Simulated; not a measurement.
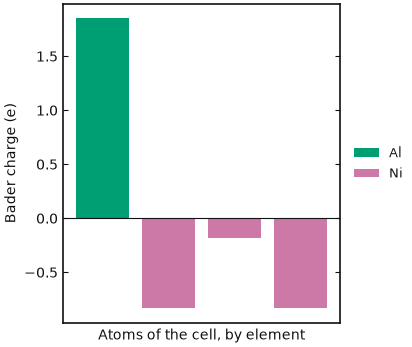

Bader charges of the atoms (positive: electrons lost).

Calculation on AlNi3, space group Fm-3m, 4 atoms in the cell.

Computed with an electronic-structure code: DFT r2SCAN, scalar-relativistic, plane waves, PAW, spin-polarised, 14×14×14 k mesh, 500 eV cutoff.

Q: What are the charges by element?

A: The Bader charges are Al +1.85 e and Ni from −0.83 to −0.18 e. Electrons move from Al to Ni, 1.9 e a cell.

Q: Are all Ni atoms alike?

A: The charges of the Ni atoms differ by up to 0.65 e, so they sit on unlike sites.

The run may have settled in a state above the lowest, so this need not be the ground state. Some starting moments didn't survive the run. The cell is at −7 GPa in this functional.

Run time: the r2SCAN single point behind this (4 atoms in its input) took 2.7 min of wall time on one thread (processor not recorded). The program was a development build.
